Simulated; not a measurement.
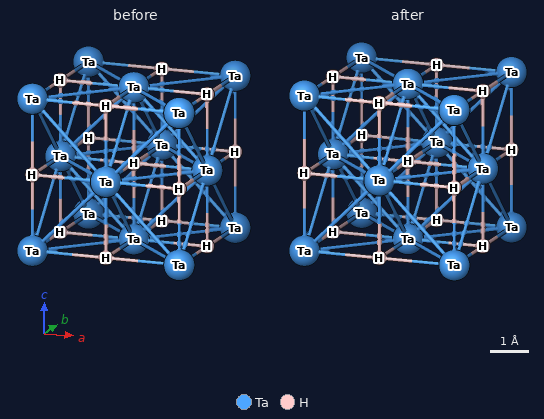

The structure of crystalline TaH (set up in Fm-3m) (coarse preliminary run) before (left) and after (right) a relaxation, at one scale.

A ball-and-stick model of the conventional cell (4 times the calculation's cell), seen slightly off an axis. Lengths and directions refer to the drawn axes.

Case: 1 H put on empty site 1 of 1 host cells, relaxed.

Method: DFT PBE, scalar-relativistic, plane waves, PAW. (plane-wave cutoff 420 eV; k-point mesh 8 × 8 × 8; occupations gaussian; smearing width 0.1 eV; no spin polarisation; cell and atoms relaxed; force threshold 0.0325 eV/Å; at most 70 steps)

Q: Summarise the run.

A: No atom moves by more than 0.005 Å relative to the cell. Cell: a = b = c 4.223 → 4.311 Å (+2.1 %). Volume +6.4 %. Some distances before and after: Ta–Ta 2.986 → 3.049 Å, H–Ta 2.111 → 2.156 Å. The space group stays Fm-3m (No. 225). Over 2 accepted moves (4 points after the start) the energy falls by 27.1 meV per atom. All forces vanish by symmetry, so only the cell relaxes. Pressure: 15.17 GPa at the start and −0.10 GPa at the end. The line search rejected the trial step at point 1 of the run, counted from 0. The SCF was repeated once at an unchanged geometry on a basis and grid sized afresh for the cell, which shifted the energy by 0.8 meV per atom at most.

Timing: the PBE cell relaxation behind this (2 atoms in its input) took 1.8 s on 2 threads of Arm Neoverse V2, with a peak memory of 0.27 GiB. Command: `dft run input.yaml --threads 2 --pin off --max-ram 5120MiB --backend cpu --events-out ev --progress --plain --runs-dir out`. The machine was shared, and the program was a development build.
